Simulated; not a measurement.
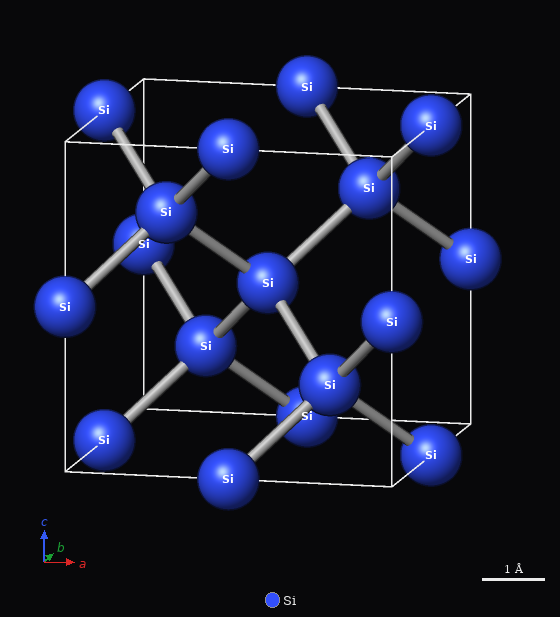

This is a crystal of Si (set up in Fd-3m). A ball-and-stick model of the conventional cell (2 times the calculation's cell), seen slightly off an axis. Lengths and directions refer to the drawn axes.

Theory: DFT PBEsol, scalar-relativistic, plane waves, PAW. Settings: plane-wave cutoff 420 eV; k-point mesh 10 × 10 × 8; occupations gaussian; smearing width 0.02 eV; no spin polarisation.

The variant: Equal strain along all axes, +6.0 %, is applied. Symmetry leaves the atoms no freedom, so this is a single point.

The input:
```yaml
crystal:
  lattice:
    - [2.8799321064, 2.8799321064, 0.0]
    - [-2.8799321064, 2.8799321064, 0.0]
    - [0.0, 0.0, 5.7598642128]
  atoms:
    - { symbol: Si, position: [0.0, 0.5, 0.25] }
    - { symbol: Si, position: [0.0, 0.0, 0.5] }
    - { symbol: Si, position: [0.5, 0.0, 0.75] }
    - { symbol: Si, position: [0.5, 0.5, 0.0] }
basis:
  ecutwfc: 420
kpoints:
  mp_grid: { grid: [10, 10, 8] }
hamiltonian:
  xc: pbesol
scf:
  occupations: { method: gaussian, width: 0.02 }
output:
  forces: true
  stress: true
  eigenvalues: true
```

Run as
```bash
dft run input.yaml --threads 1 --pin off --max-ram 2560MiB --backend cpu --events-out ev --progress --plain --runs-dir out
```

**What does the calculation give for the changed structure?**

It costs 157 meV per atom. The pressure goes from 0.0 to −11.2 GPa. All forces vanish by symmetry. The gap on the k-mesh goes from 0.47 to 0.73 eV. Among the bonded contacts that change: Si–Si 2.353 → 2.494 Å. The space group stays Fd-3m (No. 227).

Drawn alike, the variant:

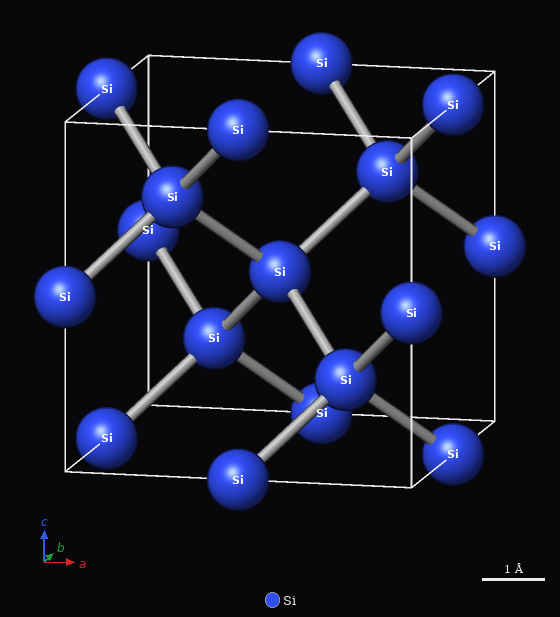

Run times: of two of the runs behind this (PBEsol single point; inputs of 4 atoms), the shorter needed 4.3 s of wall time and the longer 4.8 s, on one thread of AMD EPYC 7B13 (Zen 3). The hosts were shared, and the program was a development build.
